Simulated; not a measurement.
CaGa2: several calculations on one system

### Relaxation

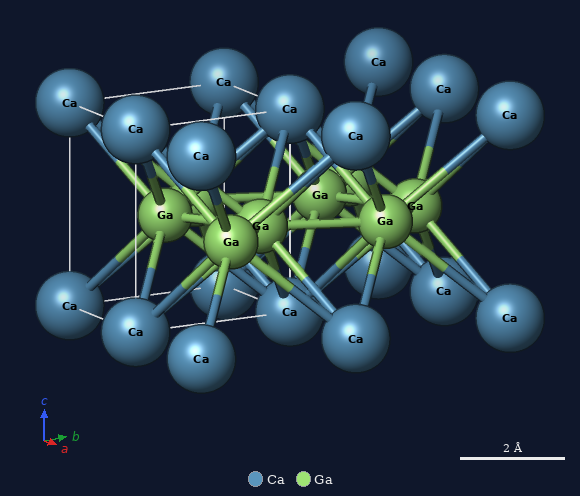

Solid CaGa2 (set up in P6/mmm), before the relaxation. Style: ball-and-stick. Shown: the cell of the calculation, repeated 2 × 2 × 1 with one cell outlined, slightly off an axis.

Case: biaxial strain in the a-b plane of +1.5 %; c and atoms relaxed.

Computed with an electronic-structure code, DFT PBEsol, scalar-relativistic, plane waves, PAW.

The input:
```yaml
crystal:
  lattice:
    - [4.3782413929, 0.0, 0.0]
    - [-2.1891206965, 3.7916682702, 0.0]
    - [0.0, 0.0, 3.9586961875]
  atoms:
    - { symbol: Ca, position: [0.0, 0.0, 0.0] }
    - { symbol: Ga, position: [0.3333333333, 0.6666666667, 0.5] }
    - { symbol: Ga, position: [0.6666666667, 0.3333333333, 0.5] }
basis:
  ecutwfc: 420
kpoints:
  mp_grid: { grid: [12, 12, 10] }
hamiltonian:
  xc: pbesol
scf:
  occupations: { method: gaussian, width: 0.1 }
output:
  forces: true
  stress: true
  eigenvalues: true
relax:
  adjacent_minimum: "off"
  f_tol: 0.008
  max_steps: 40
  cell: { stress_tol: 0.05, fix: [a, b, gamma] }
```

Q: What does the optimiser find from here?

A: No atom moves by more than 0.005 Å relative to the cell. Cell: a = b unchanged at 4.378 Å, c 3.959 → 3.872 Å (−2.2 %). Volume −2.2 %. Some distances before and after: Ca1–Ga2 3.211 → 3.184 Å. The space group stays P6/mmm (No. 191). After 2 accepted moves (3 points after the start) the energy has fallen by 0.9 meV per atom. All forces vanish by symmetry, so only the cell relaxes. Pressure: −1.59 GPa at the start and −0.88 GPa at the end. The SCF was repeated once at an unchanged geometry on a basis and grid sized afresh for the cell, which shifted the energy by 0.1 meV per atom at most.

The end point in the same view:

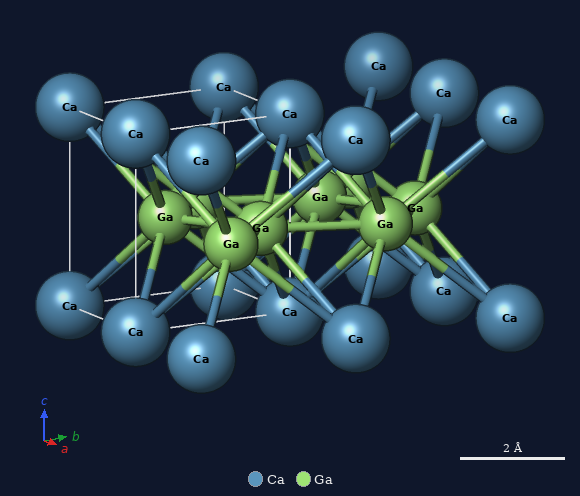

### Relaxation

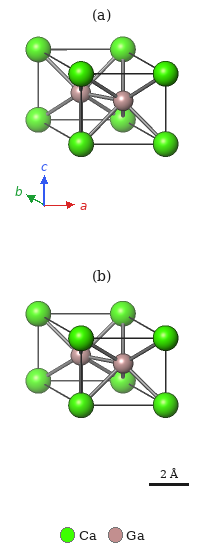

The structure of a crystal of CaGa2 (set up in P6/mmm) before (top) and after (bottom) a relaxation, at one scale.

Style: ball-and-stick. Shown: the cell of the calculation, from a free direction.

Case: biaxial strain in the a-b plane of +3.0 %; c and atoms relaxed.

Theory: DFT PBEsol, scalar-relativistic, plane waves, PAW.

Input
```yaml
crystal:
  lattice:
    - [4.4429444677, 0.0, 0.0]
    - [-2.2214722338, 3.8477027766, 0.0]
    - [0.0, 0.0, 3.9227443553]
  atoms:
    - { symbol: Ca, position: [0.0, 0.0, 0.0] }
    - { symbol: Ga, position: [0.3333333333, 0.6666666667, 0.5] }
    - { symbol: Ga, position: [0.6666666667, 0.3333333333, 0.5] }
basis:
  ecutwfc: 420
kpoints:
  mp_grid: { grid: [12, 12, 10] }
hamiltonian:
  xc: pbesol
scf:
  occupations: { method: gaussian, width: 0.1 }
output:
  forces: true
  stress: true
  eigenvalues: true
relax:
  adjacent_minimum: "off"
  f_tol: 0.008
  max_steps: 40
  cell: { stress_tol: 0.05, fix: [a, b, gamma] }
```

> Describe what moved and what it gained.

Over 3 accepted moves (4 points after the start) the energy falls by 12.4 meV per cell of the calculation. All forces vanish by symmetry, so only the cell relaxes. The pressure goes from −2.88 to −1.38 GPa. At 1 point the geometry stayed and the basis and grid were re-selected for the new cell (energy shift of 0.4 meV per cell of the calculation at most each time). The atoms keep their places relative to the cell (all moves are under 0.005 Å). The drawn cell changes as follows: a = b unchanged at 4.443 Å, c 3.923 → 3.736 Å (−4.8 %); the volume changes by −4.8 %. Some distances before and after: Ca1–Ga2 3.229 → 3.173 Å. The space group stays P6/mmm (No. 191).

### Series

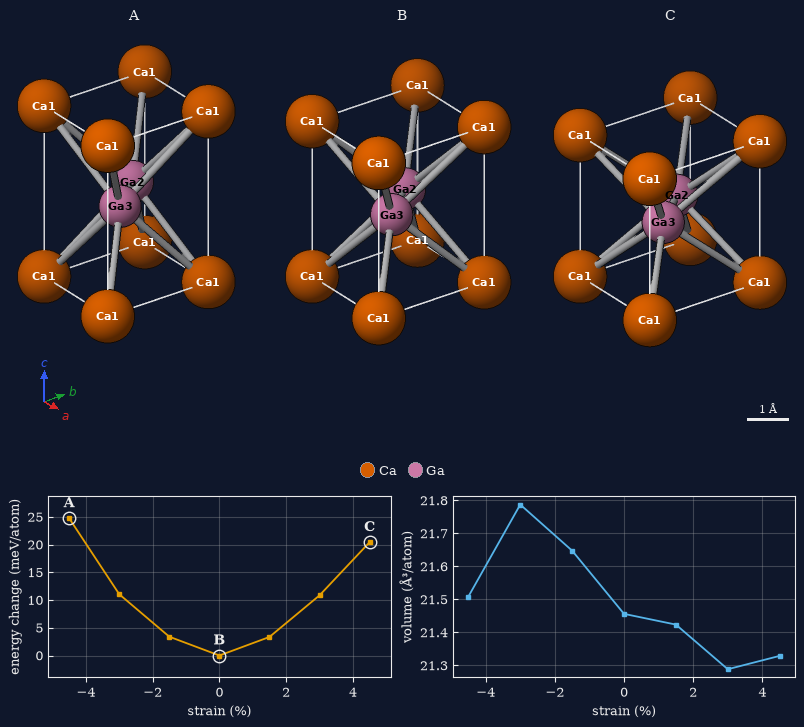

Members of a series of calculations on solid CaGa₂ (set up in P6/mmm), marked on the first curve. The picture is a ball-and-stick view of the cell of the calculation, seen slightly off an axis.

Level of theory: DFT PBEsol, scalar-relativistic, plane waves, PAW. (plane-wave cutoff 420 eV; k-point mesh 12 × 12 × 10; occupations gaussian; smearing width 0.1 eV; no spin polarisation)

Which kind of strain is it, and how does the structure respond?

Answer. Biaxial strain in the a–b plane, c and atoms relaxed. A (strain −4.5 %): energy change 24.8 meV/atom, volume 21.51 Å³ per atom. B (strain 0.0 %): energy change 0.0 meV/atom, volume 21.46 Å³ per atom. C (strain 4.5 %): energy change 20.4 meV/atom, volume 21.33 Å³ per atom. The rest compares A with C. The volume changes by −0.8 %, with a = b 4.119 → 4.508 Å (+9.4 %), c 4.391 → 3.636 Å (−17.2 %). Some distances before and after: Ga–Ga 2.378 → 2.602 Å, Ca–Ga 3.237 → 3.175 Å.

Wall times with 3 atoms in the input, where recorded: PBEsol single point, 10 s; PBEsol cell relaxation (6 runs), 69 s to 2 min each. They ran on one thread (processor not recorded). Each time covers all that its run computed. The program was a development build.
